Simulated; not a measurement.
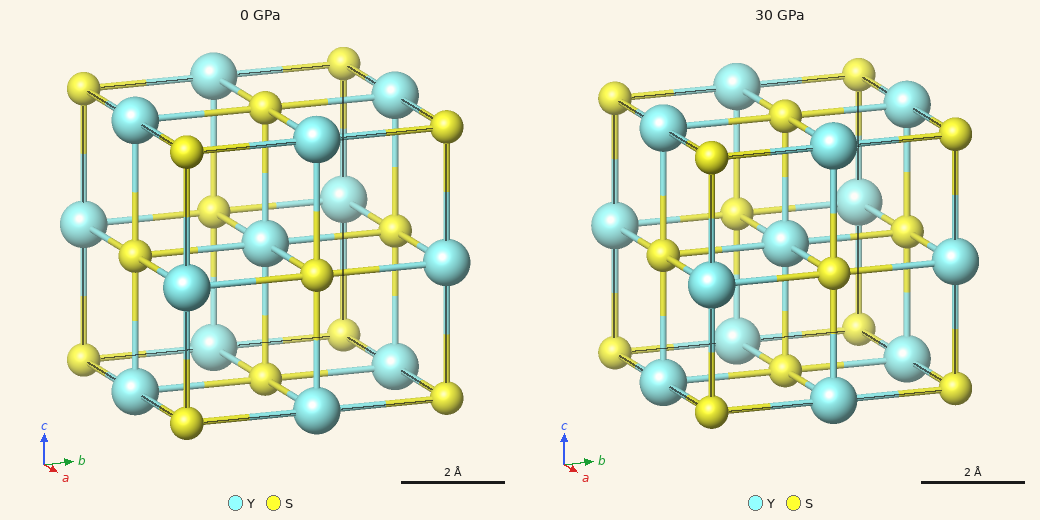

YS, rock salt (NaCl type), space group Fm-3m (No. 225), relaxed (cell and atoms) under a series of hydrostatic pressures; the conventional cell is drawn at the lowest and the highest, to one scale (sticks follow a distance rule). The start was a structure as deposited in the Crystallography Open Database.

Alike in all runs: unnamed code; functional PBEsol; potentials built-in PAW; cutoff 420 eV; k mesh 8 × 8 × 8 on the run's cell of 2 atoms; occupations fermi-dirac, width 0.05 eV; no spin polarisation; no spin-orbit coupling.

| pressure (GPa) | volume (Å³/atom) | a (Å) |
| --- | --- | --- |
| 0.0 | 20.369 | 5.462 |
| 2.0 | 19.988 | 5.428 |
| 5.0 | 19.491 | 5.382 |
| 10.0 | ? | ? |
| 20.0 | 17.661 | 5.208 |
| 30.0 | 16.804 | 5.123 |

What equation of state do the given rows imply, and what volume does it predict for the missing row?

The fit gives V0 = 20.36 Å³/atom, B0 = 104 GPa and B0′ = 4.2, which puts the volume at 10.0 GPa at 18.78 Å³/atom. The run gave volume 18.775 Å³/atom; a 5.316 Å.

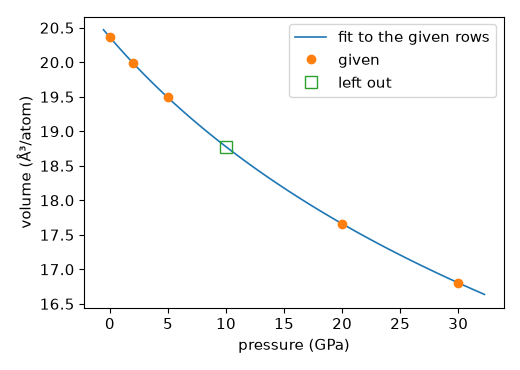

Volume against pressure, with the fit. The structure was kept in its own symmetry, so a change to another phase within this range wouldn't be seen.

Caveat: the plane-wave basis is chosen anew once the cell has moved, so the energies of steps on either side of that aren't comparable; an odd number of electrons without spin polarisation forces a metal, and a magnetic or distorted state may lie lower.

Run times: 6 timed runs behind this (PBEsol cell relaxation; inputs of 2 atoms) took 2.7 to 3.9 s of wall time each (median 3.4 s), on 2 threads of Arm Neoverse V2. Launch command: `dft run input.yaml --threads 2 --pin off --max-ram 5632MiB --backend cpu --events-out ev --progress --plain --runs-dir out`. The hosts were shared, so the times are rough. The program was a development build.
